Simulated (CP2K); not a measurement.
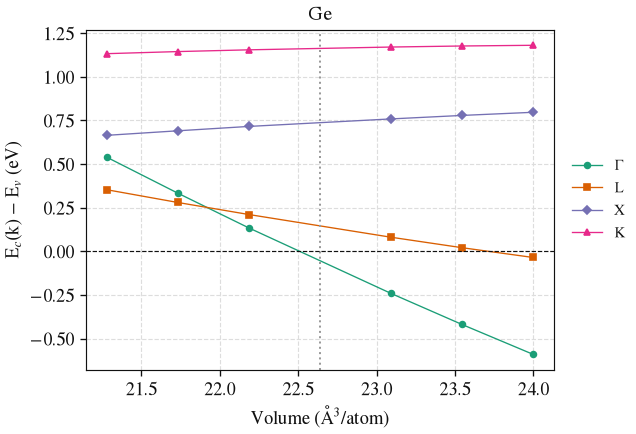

Lowest conduction level at each named k point, counted from the valence-band top at Γ. A negative value at Γ means that the s-like level, then filled, lies under the p-like triplet: the bands are inverted and there is no gap. One run is left out (dotted line).

System: diamond-type Ge, space group Fd-3m, 2 atoms in the primitive cell. The cell is scaled uniformly. CP2K; LDA, GTH_POTENTIALS Ge GTH-PADE-q4; TZVP-MOLOPT-PBE-GTH basis, no spin polarisation, no spin-orbit coupling, 8×8×8 k mesh, Fermi-Dirac smearing of 0.05 eV.

| volume | Γ (eV) | L (eV) | X (eV) | K (eV) |
| --- | --- | --- | --- | --- |
| 21.28 Å³/atom | 0.54 | 0.35 | 0.67 | 1.13 |
| 21.73 Å³/atom | 0.33 | 0.28 | 0.69 | 1.15 |
| 22.19 Å³/atom | 0.13 | 0.21 | 0.72 | 1.16 |
| 23.09 Å³/atom | −0.24 | 0.08 | 0.76 | 1.17 |
| 23.54 Å³/atom | −0.42 | 0.02 | 0.78 | 1.18 |
| 24.00 Å³/atom | −0.59 | −0.04 | 0.80 | 1.18 |

Q: Fill in the row for 22.64 Å³/atom.

A: Fits through the other points against the logarithm of the volume give −0.05 eV at Γ, 0.15 eV at L, 0.74 eV at X and 1.16 eV at K (straight lines). The run itself gives −0.06, 0.14, 0.74 and 1.16 eV, within 0.01 eV of the estimates.

Q: Where does the gap at Γ close?

A: The gap at Γ closes near 22.50 Å³/atom, by interpolation; on the side of negative values the bands are inverted.

The basis of atomic orbitals isn't converged, which shifts gaps and empty levels. Spin-orbit coupling is left out, which matters for Ge. Measured Ge has an indirect gap, with the conduction bottom at L. LDA, GGA and most meta-GGA functionals understate gaps. Measured Ge has a positive gap at its own volume; this functional understates it.

Time and hardware: 7 timed runs behind this (LDA single point; inputs of 2 atoms) took 20 to 23 s of wall time each (median 22 s), on one thread of Intel Xeon Platinum 8259CL (Skylake/Cascade Lake). Launch command: `OMP_NUM_THREADS=1 cp2k.psmp -i ge_eos.inp -o ge_eos.out`. The hosts were shared with other jobs.
